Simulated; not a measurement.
```
CELL_PARAMETERS angstrom
5.98526 0.00000 0.00000
0.00000 5.98526 0.00000
0.00000 0.00000 5.98526
ATOMIC_POSITIONS crystal
Ag 0.00000 0.00000 0.00000
Ag 0.50000 0.50000 0.00000
Ag 0.50000 0.00000 0.50000
Ag 0.00000 0.50000 0.50000
I 0.50000 0.00000 0.00000
I 0.00000 0.50000 0.00000
I 0.00000 0.00000 0.50000
I 0.50000 0.50000 0.50000
```

Space group Fm-3m; a cell that goes back to a database of computed crystals (as listed there, or changed since), not necessarily the ambient phase.

Computed with DFT PBEsol, scalar-relativistic, plane waves, PAW.

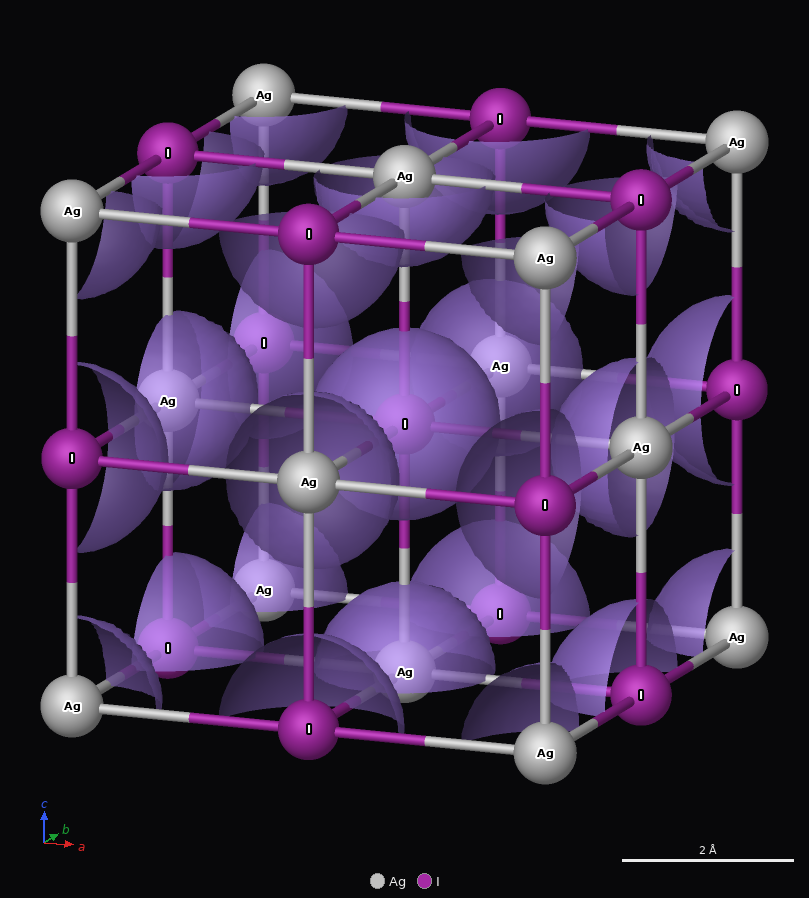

AgI. Isosurface of the valence pseudo-density at 0.5 e/Å³ (purple), seen slightly off an axis. Sticks mark near contacts.

Core electrons are frozen (PAW), and the valence fields are smoothed inside the atomic spheres.

> What does this surface tell about the bonding?

At this value the density breaks into separate islands; it holds about 80 % of the electrons treated as valence (semicore included). It bridges none of the near contacts. It is pinched off along the shortest Ag–I (2.99 Å) contacts. On the grid the lowest density along these lines, outside the cores, is 0.23 e/Å³ (Ag–I, 2.99 Å).

> Does the calculation make it a metal, or give it a gap?

It is gapped, with a Kohn–Sham gap of 0.38 eV at the computed k-points (the band edges may lie off the mesh, which would make the gap smaller).

The PBEsol cell relaxation behind this (2 atoms in its input) took 10 s on one thread of Intel Xeon Platinum 8259CL (Skylake/Cascade Lake), with a peak memory of 0.41 GiB. The command was `dft run input.yaml --threads 1 --pin off --max-ram 2048MiB --backend cpu --events-out ev --progress --plain --runs-dir out`. The host was shared, so the time is rough. The program was a development build.
